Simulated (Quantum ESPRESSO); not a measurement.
# Relaxation of cell and atoms, with input and output: SnS (part 3 of 3)

SnS (Cmcm, 4 atoms in the cell); Kohn-Sham DFT of a periodic cell, PBE with D3(BJ), PseudoDojo 0.4.1 SR PBE standard, no spin polarisation (Quantum ESPRESSO 7.5); cutoff 979.61 eV, 6×6×6 k-mesh, fermi-dirac of 0.05 eV. The structure derives from an entry of the Crystallography Open Database.

Geometry of the input (Å; fractional positions):
```
2.0740  -5.7400  0.0000
2.0740  5.7400  0.0000
0.0000  0.0000  4.1770
Sn 0.1200  0.8800  0.7500
Sn 0.8800  0.1200  0.2500
S  0.3490  0.6510  0.7500
S  0.6510  0.3490  0.2500
```

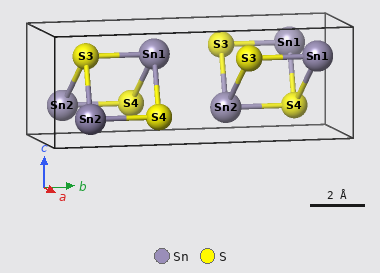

Figure 1. The structure as given in the input (ball-and-stick view of the cell 2 times as large as that of the calculation, set on its symmetry axes, seen slightly off an axis; atoms are numbered from 1 in the order of the input).

## The program's output, continued
```
     total energy              =    -359.60003610 Ry
     estimated scf accuracy    <          2.0E-11 Ry

     iteration # 12     ecut=    72.00 Ry     beta= 0.50
     Davidson diagonalization with overlap
     ethr =  1.00E-13,  avg # of iterations =  2.4

     End of self-consistent calculation

          k = 0.0000 0.0000 0.0000 (  6595 PWs)   bands (ev):

   -12.5206 -12.5115 -12.5005 -12.4926 -12.4838 -12.4818 -12.4671 -12.4565
   -12.4545 -12.4175  -5.0571  -3.2270   2.9575   3.2411   4.1545   5.0872
     5.4612   6.3068   6.8223   8.2032  12.4602  12.9763  13.1016  13.7157
    14.2940  14.5379  14.8201  15.0928

          k = 0.0000 0.0000 0.2501 (  6583 PWs)   bands (ev):

   -12.5115 -12.5093 -12.5049 -12.4886 -12.4868 -12.4843 -12.4663 -12.4541
   -12.4523 -12.4232  -4.8935  -3.2400   2.3085   3.2104   3.8011   5.5998
     5.6663   6.4755   7.2462   8.0524  12.1079  12.2599  12.7813  13.3894
    13.5381  13.6172  14.5971  16.0814

          k = 0.0000 0.0000 0.5003 (  6553 PWs)   bands (ev):

   -12.5071 -12.5061 -12.4967 -12.4955 -12.4913 -12.4705 -12.4667 -12.4506
   -12.4495 -12.4373  -4.4419  -3.3954   1.5771   2.3471   4.2190   5.8220
     6.2132   6.8248   8.0307   8.0485  10.8445  10.9660  11.0247  11.8711
    13.8983  13.9237  15.8357  17.5500

          k = 0.0000 0.0000-0.7504 (  6564 PWs)   bands (ev):

   -12.5060 -12.5060 -12.5000 -12.5000 -12.4743 -12.4743 -12.4540 -12.4540
   -12.4488 -12.4488  -3.8498  -3.8498   1.6076   1.6076   5.0810   5.0810
     6.7950   6.7950   8.5793   8.5793   9.9699   9.9699  10.7823  10.7823
    13.9878  13.9878  18.4866  18.4867

          k = 0.2504 0.0892 0.0000 (  6568 PWs)   bands (ev):

   -12.5178 -12.5073 -12.4996 -12.4876 -12.4854 -12.4827 -12.4685 -12.4611
   -12.4518 -12.4191  -4.8798  -3.2502   2.2005   3.0921   3.8666   5.3271
     5.9143   6.9209   7.2629   8.1631  11.3422  12.6764  12.8789  13.4059
    13.5636  14.1157  14.9478  15.4975

          k = 0.2504 0.0892 0.2501 (  6570 PWs)   bands (ev):

   -12.5102 -12.5050 -12.5016 -12.4939 -12.4896 -12.4768 -12.4665 -12.4589
   -12.4511 -12.4240  -4.7211  -3.2501   2.0643   2.8986   4.0316   4.6627
     6.0693   6.7491   7.9300   8.2174  10.9694  11.4133  12.5623  13.1523
    13.8242  14.1254  15.4307  16.1988

          k = 0.2504 0.0892 0.5003 (  6571 PWs)   bands (ev):

   -12.5084 -12.5038 -12.4999 -12.4978 -12.4879 -12.4703 -12.4620 -12.4556
   -12.4502 -12.4348  -4.2898  -3.3595   1.7031   2.3110   4.4710   4.7775
     5.8948   6.6212   7.5010   8.1416  10.4311  11.0592  12.5666  12.7616
    13.4024  14.0545  16.4509  16.9476

          k = 0.2504 0.0892-0.7504 (  6548 PWs)   bands (ev):

   -12.5093 -12.5093 -12.4987 -12.4987 -12.4739 -12.4739 -12.4565 -12.4565
   -12.4452 -12.4452  -3.7456  -3.7456   1.7394   1.7394   5.0350   5.0350
     6.0969   6.0969   7.2866   7.2866  11.1006  11.1006  12.1478  12.1478
    13.7589  13.7589  17.3944  17.3944

          k = 0.5009 0.1784 0.0000 (  6565 PWs)   bands (ev):

   -12.5113 -12.4992 -12.4985 -12.4945 -12.4832 -12.4772 -12.4727 -12.4600
   -12.4506 -12.4227  -4.4027  -3.3868   1.1587   2.1117   4.7159   5.9792
     6.5192   7.0688   7.9685   8.4363  10.2213  11.0413  11.5761  12.1528
    12.7277  14.2029  15.8835  16.2963

          k = 0.5009 0.1784 0.2501 (  6566 PWs)   bands (ev):

   -12.5085 -12.5018 -12.4995 -12.4940 -12.4910 -12.4724 -12.4673 -12.4572
   -12.4529 -12.4253  -4.2637  -3.3495   1.3396   2.2286   4.6066   4.9815
     6.0246   7.0302   7.5535   8.3369  10.4468  11.1380  11.5371  12.9962
    13.6229  14.1012  15.7316  16.6267

          k = 0.5009 0.1784 0.5003 (  6549 PWs)   bands (ev):

   -12.5174 -12.5110 -12.4988 -12.4901 -12.4836 -12.4700 -12.4611 -12.4561
   -12.4500 -12.4315  -3.9068  -3.3314   1.7754   2.3471   3.7884   5.0633
     5.1513   6.0615   6.6538   7.3943  11.5176  11.8537  12.3472  13.2838
    13.8800  14.7907  15.7917  16.5683

          k = 0.5009 0.1784-0.7504 (  6544 PWs)   bands (ev):

   -12.5199 -12.5199 -12.4939 -12.4939 -12.4728 -12.4728 -12.4580 -12.4580
   -12.4401 -12.4401  -3.5194  -3.5194   2.1321   2.1321   4.1810   4.1810
     5.3642   5.3642   6.6159   6.6159  11.9657  11.9657  13.0476  13.0476
    14.6466  14.6466  16.0733  16.0733

          k =-0.7513-0.2675 0.0000 (  6564 PWs)   bands (ev):

   -12.5075 -12.4998 -12.4981 -12.4941 -12.4824 -12.4776 -12.4753 -12.4546
   -12.4505 -12.4247  -3.9012  -3.7015   0.7056   1.7202   5.8629   5.9245
     6.6588   6.8690   8.0984   8.8563  10.2641  10.3473  10.3764  11.5767
    12.1238  14.0956  16.4417  17.5821

          k =-0.7513-0.2675 0.2501 (  6554 PWs)   bands (ev):

   -12.5090 -12.5040 -12.5002 -12.4896 -12.4888 -12.4729 -12.4695 -12.4546
   -12.4514 -12.4259  -3.7973  -3.6181   0.9312   1.9301   5.1989   5.5640
     5.9322   6.6487   7.3284   7.7530  10.9660  11.1034  11.3229  12.3503
    13.4969  13.8760  15.8174  16.4492

          k =-0.7513-0.2675 0.5003 (  6552 PWs)   bands (ev):

   -12.5217 -12.5156 -12.4990 -12.4859 -12.4803 -12.4708 -12.4618 -12.4580
   -12.4455 -12.4301  -3.5616  -3.4495   1.5844   2.5012   3.9334   4.3047
     5.4569   5.4868   6.7935   7.0016  11.0912  12.2708  12.9850  13.0057
    14.7061  14.8009  15.5303  16.0571

          k =-0.7513-0.2675-0.7504 (  6552 PWs)   bands (ev):

   -12.5251 -12.5251 -12.4932 -12.4932 -12.4710 -12.4710 -12.4584 -12.4584
   -12.4374 -12.4374  -3.3955  -3.3955   2.5119   2.5119   3.5801   3.5801
     4.7401   4.7401   6.9253   6.9253  11.4506  11.4506  13.6955  13.6955
    15.3327  15.3327  15.9183  15.9183

          k = 0.5009 0.0000 0.0000 (  6563 PWs)   bands (ev):

   -12.5130 -12.5020 -12.4974 -12.4889 -12.4880 -12.4732 -12.4720 -12.4634
   -12.4518 -12.4207  -4.4499  -3.3310   1.5731   1.8168   4.2386   5.9195
     6.7075   7.1325   8.1366   8.5145   9.8033  11.4165  11.8005  11.8021
    13.0040  14.6911  15.7185  16.0721

          k = 0.5009 0.0000 0.2501 (  6555 PWs)   bands (ev):

   -12.5095 -12.5007 -12.4983 -12.4953 -12.4931 -12.4709 -12.4631 -12.4624
   -12.4524 -12.4244  -4.3076  -3.3020   1.7190   1.9942   4.3981   4.6504
     6.2046   7.0456   7.7110   8.3552  10.2646  10.9122  11.7131  13.5223
    13.9513  14.3825  15.0613  16.5959

          k = 0.5009 0.0000 0.5003 (  6552 PWs)   bands (ev):

   -12.5174 -12.5126 -12.4975 -12.4891 -12.4840 -12.4673 -12.4635 -12.4581
   -12.4487 -12.4318  -3.9390  -3.3082   2.0335   2.3245   3.7189   4.7066
     5.2811   6.2918   6.3944   7.1239  11.6552  11.8720  12.8840  13.3008
    14.2862  14.7143  15.2345  16.4741

          k = 0.5009 0.0000-0.7504 (  6564 PWs)   bands (ev):

   -12.5209 -12.5209 -12.4917 -12.4917 -12.4712 -12.4712 -12.4613 -12.4613
   -12.4397 -12.4397  -3.5280  -3.5280   2.2487   2.2487   4.2068   4.2068
     5.3849   5.3849   6.2177   6.2177  12.3529  12.3529  13.3462  13.3462
    14.4528  14.4528  15.7624  15.7624

          k = 0.7513 0.0892 0.0000 (  6558 PWs)   bands (ev):

   -12.5075 -12.5032 -12.4944 -12.4924 -12.4848 -12.4793 -12.4704 -12.4603
   -12.4475 -12.4246  -3.9045  -3.6972   0.6578   1.8178   5.2066   6.6474
     6.7256   6.8835   7.9889   8.7806  10.2573  10.3124  10.5265  11.6302
    11.6569  14.6979  16.3477  16.9914

          k = 0.7513 0.0892 0.2501 (  6546 PWs)   bands (ev):

   -12.5093 -12.5023 -12.4999 -12.4911 -12.4896 -12.4751 -12.4677 -12.4546
   -12.4496 -12.4267  -3.8002  -3.6145   0.8898   2.0155   5.0235   5.5161
     5.9745   6.6581   7.6080   7.8116  10.2388  10.9583  11.8950  12.5536
    13.3252  14.4155  15.1132  16.2056

          k = 0.7513 0.0892 0.5003 (  6560 PWs)   bands (ev):

   -12.5212 -12.5172 -12.4972 -12.4852 -12.4807 -12.4698 -12.4676 -12.4550
   -12.4444 -12.4307  -3.5633  -3.4475   1.5684   2.5371   3.9782   4.1865
     5.3215   5.8091   6.5406   7.1264  10.8109  12.5078  13.3077  13.4073
    14.5647  14.7477  14.9548  15.3733

          k = 0.7513 0.0892-0.7504 (  6564 PWs)   bands (ev):

   -12.5258 -12.5258 -12.4909 -12.4909 -12.4707 -12.4707 -12.4614 -12.4614
   -12.4363 -12.4363  -3.3955  -3.3955   2.5557   2.5557   3.4243   3.4243
     4.9715   4.9715   6.7392   6.7392  11.6671  11.6671  13.7211  13.7211
    15.2160  15.2160  15.4957  15.4957

          k =-0.5009-0.3567 0.0000 (  6555 PWs)   bands (ev):

   -12.5075 -12.5009 -12.4992 -12.4924 -12.4827 -12.4814 -12.4729 -12.4590
   -12.4465 -12.4269  -4.2875  -3.5189   0.7259   2.4300   5.6817   6.1202
     6.1268   6.9144   7.7467   8.4607  10.6352  10.6360  11.0240  11.9061
    12.5545  14.3134  15.6261  16.6147

          k =-0.5009-0.3567 0.2501 (  6547 PWs)   bands (ev):

   -12.5065 -12.5027 -12.4983 -12.4950 -12.4884 -12.4764 -12.4697 -12.4544
   -12.4495 -12.4282  -4.1574  -3.4632   0.9179   2.4773   4.6925   5.8394
     5.9704   6.8059   7.4100   8.2231  10.6186  10.8808  11.5287  12.4580
    13.3925  14.1824  15.7066  16.4408

          k =-0.5009-0.3567 0.5003 (  6551 PWs)   bands (ev):

   -12.5164 -12.5113 -12.4986 -12.4904 -12.4824 -12.4729 -12.4645 -12.4541
   -12.4461 -12.4321  -3.8306  -3.3897   1.4134   2.3625   3.7912   5.0643
     5.4382   6.4234   6.8935   7.6275  10.5174  12.0155  12.2653  13.2934
    13.7626  14.8999  15.1829  15.7517

          k =-0.5009-0.3567-0.7504 (  6562 PWs)   bands (ev):

   -12.5193 -12.5193 -12.4947 -12.4947 -12.4738 -12.4738 -12.4584 -12.4584
   -12.4382 -12.4382  -3.5020  -3.5020   1.9364   1.9364   3.9942   3.9942
     5.7456   5.7456   7.1053   7.1053  11.1451  11.1451  13.2209  13.2209
    14.7599  14.7599  15.2989  15.2989

          k =-0.2504-0.2675 0.0000 (  6580 PWs)   bands (ev):

   -12.5142 -12.5108 -12.4939 -12.4911 -12.4857 -12.4791 -12.4700 -12.4652
   -12.4447 -12.4249  -4.7773  -3.4092   1.5804   3.4239   4.8371   5.4562
     5.7911   6.7453   7.3133   8.1160  11.1959  12.0992  12.3861  12.7099
    14.0008  14.2416  14.4981  15.6806

          k =-0.2504-0.2675 0.2501 (  6569 PWs)   bands (ev):

   -12.5112 -12.5048 -12.4974 -12.4951 -12.4874 -12.4788 -12.4662 -12.4611
   -12.4463 -12.4280  -4.6247  -3.3828   1.5028   3.0679   4.7055   5.0098
     5.9430   6.8014   7.9159   8.2599  10.7098  11.5834  11.9810  12.8108
    13.3521  14.0815  15.6686  16.1675

          k =-0.2504-0.2675 0.5003 (  6557 PWs)   bands (ev):

   -12.5100 -12.5029 -12.4994 -12.4964 -12.4877 -12.4756 -12.4596 -12.4530
   -12.4500 -12.4350  -4.2153  -3.4181   1.3049   2.1924   4.6332   5.4651
     5.8688   6.9299   7.4844   8.2719  10.6388  10.8800  12.0794  12.4012
    12.9050  14.0896  16.1697  16.9330

          k =-0.2504-0.2675-0.7504 (  6558 PWs)   bands (ev):

   -12.5087 -12.5087 -12.4991 -12.4991 -12.4775 -12.4775 -12.4541 -12.4541
   -12.4436 -12.4436  -3.7212  -3.7212   1.4611   1.4611   5.2743   5.2743
     6.2865   6.2865   7.6248   7.6248  10.8207  10.8207  12.0942  12.0942
    13.3783  13.3783  16.3652  16.3652

          k = 0.0000-0.1784 0.0000 (  6577 PWs)   bands (ev):

   -12.5187 -12.5144 -12.4970 -12.4904 -12.4868 -12.4788 -12.4676 -12.4645
   -12.4464 -12.4211  -4.9998  -3.3289   2.2727   4.1532   4.2946   5.1581
     5.3378   6.4616   6.7163   8.2078  12.1991  12.3875  13.1899  13.2145
    14.4844  14.7901  14.8637  14.8794

          k = 0.0000-0.1784 0.2501 (  6582 PWs)   bands (ev):

   -12.5137 -12.5088 -12.5014 -12.4909 -12.4842 -12.4836 -12.4648 -12.4613
   -12.4460 -12.4260  -4.8392  -3.3238   1.8931   3.3956   4.2402   5.5489
     5.7602   6.6150   7.1924   8.1274  11.7243  12.3306  12.5242  12.8039
    13.7077  14.0145  14.4394  15.8277

          k = 0.0000-0.1784 0.5003 (  6557 PWs)   bands (ev):

   -12.5094 -12.5052 -12.4972 -12.4928 -12.4908 -12.4764 -12.4590 -12.4554
   -12.4468 -12.4375  -4.3989  -3.4301   1.3312   2.2314   4.6800   6.1082
     6.1186   6.9030   7.6827   8.4463  10.3456  11.0966  11.5248  12.0038
    12.9819  13.7244  15.8076  17.4497

          k = 0.0000-0.1784-0.7504 (  6552 PWs)   bands (ev):

   -12.5069 -12.5069 -12.4986 -12.4986 -12.4773 -12.4773 -12.4501 -12.4501
   -12.4498 -12.4498  -3.8342  -3.8342   1.4189   1.4189   5.4725   5.4725
     6.7639   6.7639   8.4076   8.4076  10.2283  10.2283  10.9078  10.9078
    13.3572  13.3572  18.2205  18.2205

          k = 1.0017 0.0000 0.0000 (  6552 PWs)   bands (ev):

   -12.5049 -12.5023 -12.5009 -12.4859 -12.4852 -12.4840 -12.4728 -12.4594
   -12.4443 -12.4291  -4.2113  -3.6036   0.5624   2.5855   5.7286   6.2290
     6.5798   6.8093   7.3702   8.7529  10.2891  10.4782  10.6203  11.9120
    12.7299  14.6770  15.3650  16.8455

          k = 1.0017 0.0000 0.2501 (  6543 PWs)   bands (ev):

   -12.5046 -12.5035 -12.4987 -12.4925 -12.4898 -12.4784 -12.4712 -12.4528
   -12.4464 -12.4308  -4.0875  -3.5367   0.7566   2.5964   4.6593   5.9429
     6.4931   6.5516   7.6672   7.9404  10.0150  11.1681  11.4416  12.2681
    13.8436  14.3004  15.1928  16.0169

          k = 1.0017 0.0000 0.5003 (  6551 PWs)   bands (ev):

   -12.5143 -12.5143 -12.4968 -12.4898 -12.4818 -12.4736 -12.4688 -12.4528
   -12.4431 -12.4331  -3.7820  -3.4293   1.2670   2.3784   3.7251   5.0391
     5.6069   6.6607   7.1744   7.6830   9.7837  12.0583  12.7296  13.1643
    14.2444  14.5119  14.7337  14.9615

          k = 1.0017 0.0000-0.7504 (  6572 PWs)   bands (ev):

   -12.5198 -12.5198 -12.4931 -12.4931 -12.4739 -12.4739 -12.4610 -12.4610
   -12.4363 -12.4363  -3.4932  -3.4932   1.8513   1.8513   3.8900   3.8900
     6.0571   6.0571   7.2240   7.2240  10.8072  10.8072  13.8080  13.8080
    14.1153  14.1153  14.9390  14.9390

          k =-0.2504-0.4459 0.0000 (  6559 PWs)   bands (ev):

   -12.5154 -12.5071 -12.4942 -12.4890 -12.4850 -12.4782 -12.4732 -12.4641
   -12.4404 -12.4319  -4.6458  -3.5973   1.2574   3.5843   5.4009   5.6318
     6.2023   6.5236   7.5759   7.9714   9.8070  11.7844  12.4730  12.7692
    13.8932  14.1935  14.3550  16.1445

          k =-0.2504-0.4459 0.2501 (  6564 PWs)   bands (ev):

   -12.5137 -12.5008 -12.4963 -12.4921 -12.4887 -12.4794 -12.4709 -12.4575
   -12.4426 -12.4334  -4.5018  -3.5432   1.1884   3.1133   4.6631   6.0067
     6.2072   6.6622   7.9346   8.2872  10.0988  10.6725  12.2818  12.5799
    13.4692  14.3812  15.2724  16.3134

          k =-0.2504-0.4459 0.5003 (  6548 PWs)   bands (ev):

   -12.5118 -12.5037 -12.4981 -12.4929 -12.4871 -12.4782 -12.4648 -12.4501
   -12.4457 -12.4361  -4.1231  -3.4957   1.0269   2.0587   4.5729   6.0348
     6.3716   7.0735   7.7268   8.2519  10.1569  10.7459  11.5675  12.0414
    13.5727  14.1390  15.1159  16.2024

          k =-0.2504-0.4459-0.7504 (  6544 PWs)   bands (ev):

   -12.5101 -12.5101 -12.4970 -12.4970 -12.4794 -12.4794 -12.4564 -12.4564
   -12.4396 -12.4396  -3.6960  -3.6960   1.2281   1.2281   5.2822   5.2822
     6.8006   6.8006   8.0299   8.0299  10.0683  10.0683  12.3649  12.3649
    13.2508  13.2508  15.2118  15.2118

          k = 0.0000-0.3567 0.0000 (  6571 PWs)   bands (ev):

   -12.5207 -12.5114 -12.4899 -12.4896 -12.4888 -12.4760 -12.4710 -12.4674
   -12.4397 -12.4296  -4.8613  -3.5553   1.8239   4.1514   5.1607   5.3357
     5.7368   6.4698   6.7017   8.2086  10.4318  12.3502  12.7679  13.5025
    13.8877  14.7833  15.3514  15.3554

          k = 0.0000-0.3567 0.2501 (  6557 PWs)   bands (ev):

   -12.5182 -12.5044 -12.4952 -12.4922 -12.4862 -12.4802 -12.4680 -12.4611
   -12.4411 -12.4324  -4.7087  -3.5144   1.4886   3.3046   5.2353   5.3790
     6.0935   6.8279   7.3087   8.2014  10.6937  11.2247  12.5558  12.9302
    13.8132  14.4323  14.8946  15.3723

          k = 0.0000-0.3567 0.5003 (  6559 PWs)   bands (ev):

   -12.5134 -12.5034 -12.4962 -12.4901 -12.4891 -12.4809 -12.4611 -12.4513
   -12.4457 -12.4378  -4.2977  -3.5164   0.9881   1.9936   5.6274   5.9764
     6.5930   7.0093   7.6123   8.7957   9.7886  11.2903  11.3729  12.1832
    12.2589  13.3709  16.0658  16.5130

          k = 0.0000-0.3567-0.7504 (  6570 PWs)   bands (ev):

   -12.5089 -12.5089 -12.4957 -12.4957 -12.4811 -12.4811 -12.4530 -12.4530
   -12.4434 -12.4434  -3.8019  -3.8019   1.1040   1.1040   6.3176   6.3176
     6.7045   6.7045   8.0905   8.0905  10.6674  10.6674  11.1755  11.1755
    12.2892  12.2892  17.1814  17.1815

          k =-1.5026 0.0000 0.0000 (  6572 PWs)   bands (ev):

   -12.5226 -12.5073 -12.4919 -12.4906 -12.4837 -12.4750 -12.4733 -12.4669
   -12.4372 -12.4348  -4.7722  -3.6878   1.6830   4.1505   5.0900   5.4595
     6.3122   6.7569   6.8041   8.1959   9.2293  12.6016  12.6148  13.2814
    13.9469  14.3078  15.5185  15.9622

          k =-1.5026 0.0000 0.2501 (  6546 PWs)   bands (ev):

   -12.5202 -12.5013 -12.4924 -12.4918 -12.4884 -12.4789 -12.4707 -12.4591
   -12.4394 -12.4361  -4.6253  -3.6283   1.3543   3.2456   5.3107   5.6625
     6.2789   6.9170   7.8331   8.1207   9.5577  10.9826  12.7486  13.0720
    13.7669  14.2823  15.0640  15.6979

          k =-1.5026 0.0000 0.5003 (  6550 PWs)   bands (ev):

   -12.5151 -12.5025 -12.4952 -12.4896 -12.4874 -12.4829 -12.4638 -12.4482
   -12.4457 -12.4380  -4.2349  -3.5727   0.8566   1.8807   5.9179   6.2600
     6.5965   7.0484   7.8732   8.9832   9.5493  10.3679  11.4168  12.3801
    12.5629  13.2227  16.1001  16.1061

          k =-1.5026 0.0000-0.7504 (  6580 PWs)   bands (ev):

   -12.5098 -12.5098 -12.4941 -12.4941 -12.4825 -12.4825 -12.4545 -12.4545
   -12.4407 -12.4407  -3.7852  -3.7852   0.9671   0.9671   6.6762   6.6762
     6.8755   6.8755   7.8494   7.8494  10.8243  10.8243  11.3203  11.3203
    11.8326  11.8326  16.6979  16.6979

     the Fermi energy is     9.1294 ev

!    total energy              =    -359.60003610 Ry
     estimated scf accuracy    <          5.4E-12 Ry
     smearing contrib. (-TS)   =      -0.00003096 Ry
     internal energy E=F+TS    =    -359.60000515 Ry

     The total energy is F=E-TS. E is the sum of the following terms:
     one-electron contribution =    -108.50292544 Ry
     hartree contribution      =      78.79687668 Ry
     xc contribution           =    -100.87107780 Ry
     ewald contribution        =    -228.92509683 Ry
     DFT-D3 Dispersion         =      -0.09778176 Ry

     convergence has been achieved in  12 iterations

     Forces acting on atoms (cartesian axes, Ry/au):

     atom    1 type  1   force =     0.00000000    0.00037292    0.00000000
     atom    2 type  1   force =     0.00000000   -0.00037292    0.00000000
     atom    3 type  2   force =    -0.00000000   -0.00036240    0.00000000
     atom    4 type  2   force =     0.00000000    0.00036240    0.00000000

     Total force =     0.000735     Total SCF correction =     0.000012

     Computing stress (Cartesian axis) and pressure

          total   stress  (Ry/bohr**3)                   (kbar)     P=       -0.15
  -0.00000191  -0.00000000   0.00000000           -0.28       -0.00        0.00
  -0.00000000  -0.00000098   0.00000000           -0.00       -0.14        0.00
   0.00000000   0.00000000  -0.00000014            0.00        0.00       -0.02

=------------------------------------------------------------------------------=
   JOB DONE.
=------------------------------------------------------------------------------=
```

## Key numbers

| quantity | value |
| --- | --- |
| outcome | converged |
| space group (tolerance 0.01 Å) | Cmcm (63) |
| electrons treated | 40 |
| free energy | −4892.6077 eV |
| Fermi energy | 9.129 eV |
| gap on the k-point mesh | 0.25 eV |
| pressure | −0.01 GPa |
| final volume | 94.20 Å³ |
| largest force (length of the vector) at the end | 0.010 eV/Å |
| final cell | a = 6.054 Å, b = 6.054 Å, c = 4.067 Å, α = 90.00°, β = 90.00°, γ = 140.80° |
| hardware | 1 thread of Intel Xeon (Granite Rapids), 16 GiB of memory available, shared host |
| wall time | 27 min |
| peak memory | 0.26 GiB |
